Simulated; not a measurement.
Take the following structure.

```
CELL_PARAMETERS angstrom
3.17096 0.00000 0.00000
-1.58548 2.74613 0.00000
0.00000 0.00000 6.81004
ATOMIC_POSITIONS crystal
Mo 0.00000 0.00000 0.00000
S 0.33333 0.66667 0.22853
S 0.33333 0.66667 0.77147
```

Question: Work out the structure from the coordinates.

Answer: The solid is MoS2. It is primitive hexagonal, space group P-6m2 (No. 187). There are 3 atoms in the cell: 1 Mo, 2 S. The polyhedra are MoS6 trigonal prisms; they share edges. The coordination shell of Mo holds six S in a trigonal prismatic arrangement at 2.40 Å. About every S there are three Mo in a trigonal pyramidal arrangement at 2.40 Å. Some metal-metal contacts may not be counted. The contacts within bonding distance build MoS2 layers parallel to (001).

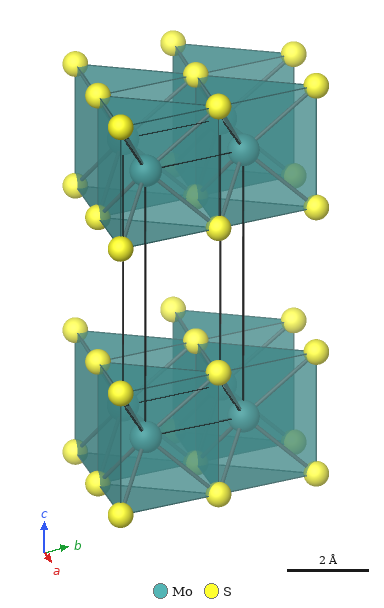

View slightly off an axis, drawn as a polyhedral model. The edges of the conventional unit cell are marked. Some neighbours outside the box are added. Colours: molybdenum teal, sulfur yellow.

The structure was taken from a structure listed in the Materials Project. Earlier steps of the study may have refined or changed the cell and positions. A calculation with the program used it as input.

At this level of theory the cell isn't at rest (stretched, at -5 GPa), so its distances can differ from those at equilibrium, the more so the softer the solid.

Time and hardware: a run of the LDA single point behind this (3 atoms in its input) took 3.6 s of wall time on 2 threads of Arm Neoverse V1, with a peak memory of 0.35 GiB. Launch command: `dft run input.yaml --threads 2 --pin off --max-ram 2211MiB --backend cpu --events-out ev --progress --plain --runs-dir out`. The host was shared, and the program was a development build.
